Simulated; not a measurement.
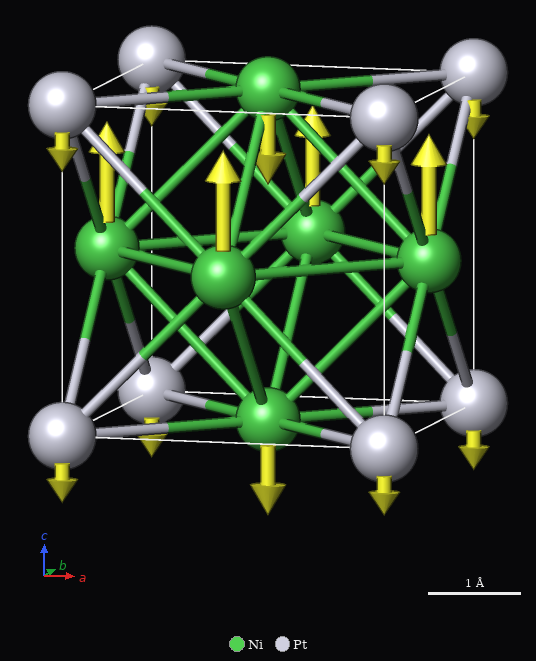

One vibrational mode of a crystal of Ni$_{3}$Pt at the zone centre. The yellow arrows give the relative displacements of the atoms. Style: ball-and-stick. Shown: the cell of the calculation, slightly off an axis.

Level of theory: DFT PBE, scalar-relativistic, plane waves, PAW.

Input file:
```yaml
crystal:
  lattice:
    - [3.6562684139, 0.0, 0.0]
    - [0.0, 3.6562684139, 0.0]
    - [0.0, 0.0, 3.6562684139]
  atoms:
    - { symbol: Ni, position: [0.5, 0.0, 0.5], spin: 0.8 }
    - { symbol: Ni, position: [0.0, 0.5, 0.5], spin: 0.8 }
    - { symbol: Ni, position: [0.5, 0.5, 0.0], spin: 0.8 }
    - { symbol: Pt, position: [0.0, 0.0, 0.0], spin: 0.37 }
basis:
  ecutwfc: 420
kpoints:
  mp_grid: { grid: [12, 12, 12] }
hamiltonian:
  xc: pbe
scf:
  occupations: { method: gaussian, width: 0.2 }
output:
  eigenvalues: true
  populations: true
magnetization:
  spin_polarized: true
phonons:
  method: dfpt
  eigenvectors: true
```

Command:
```bash
dft run input.yaml --threads 1 --pin off --max-ram 2560MiB --backend cpu --events-out ev --progress --plain --runs-dir out
```

The frequencies depend somewhat on the k-mesh and the smearing.

### Describe the mode and give its frequency.

This is the T₁u mode (triply degenerate; one member of the set is drawn) at 247 cm⁻¹, the highest optical level, infrared-active by symmetry. All motion is along c; the kinetic energy is shared as Ni 83 %, Pt 17 %. The crystal is a metal, so free carriers screen the infrared response.

The PBE phonon run behind this took 7.9 min of wall time on one thread of AMD EPYC 9R45 (Zen 5), with a peak memory of 2.5 GiB. The host was shared, and the program was a development build.
